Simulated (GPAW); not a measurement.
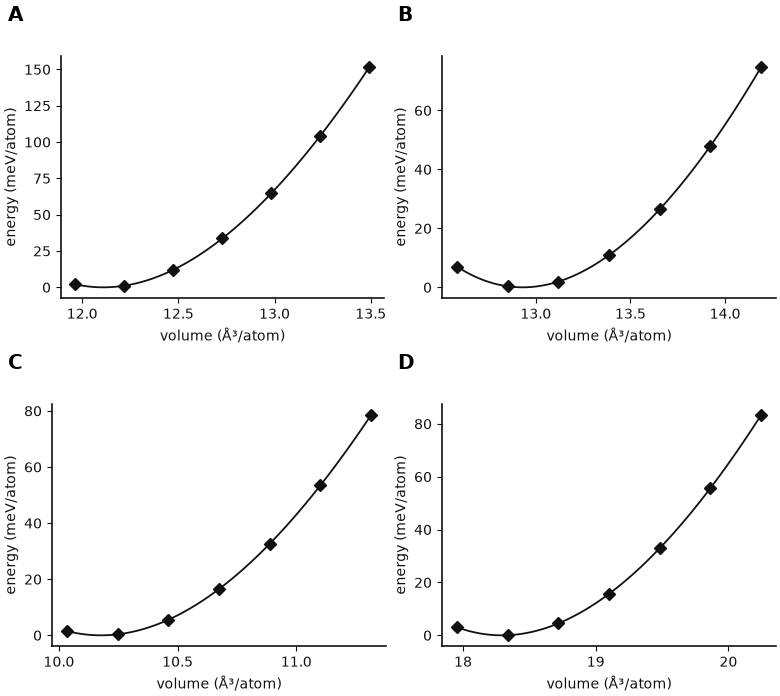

Each panel shows the energy against volume for one of these solids: AlRu, Pm-3m (No. 221); Hf₂Ge, I4/mcm (No. 140); TiB, Pnma (No. 62); W₂C, P-3m1 (No. 164).

Computed with GPAW 26.7.0: PAW DFT in plane waves, on a grid or in atomic orbitals, no spin polarisation; energies at scaled volumes of the given cell, shape and fractions fixed, counted from the fit's minimum, third-order Birch-Murnaghan fit. Level: LDA.

**Match the panels to the solids.**

A is W₂C (energy from 1 meV/atom to 152 meV/atom, V0 12.11 Å³/atom, B0 373 GPa); B is AlRu (energy from 0.35 meV/atom to 74.73 meV/atom, V0 12.93 Å³/atom, B0 231 GPa); C is TiB (energy from 0.37 meV/atom to 78.52 meV/atom, V0 10.18 Å³/atom, B0 235 GPa); D is Hf₂Ge (energy from 0.05 meV/atom to 83.33 meV/atom, V0 18.29 Å³/atom, B0 152 GPa).

For Hf₂Ge, limits of the calculation: coarse k mesh; shape and atomic fractions are frozen while scaling, which makes layered, chain and framework solids too stiff.

For TiB, limits of the calculation: shape and atomic fractions are frozen while scaling, which makes layered, chain and framework solids too stiff.

For W₂C, limits of the calculation: shape and atomic fractions are frozen while scaling, which makes layered, chain and framework solids too stiff.

Run times: 4 timed runs behind this (LDA equation of state; inputs of 2 to 8 atoms) needed 76 s to 8.1 min of wall time each, on one thread of various AMD EPYC and Arm Neoverse processors. The hosts were shared with other jobs.
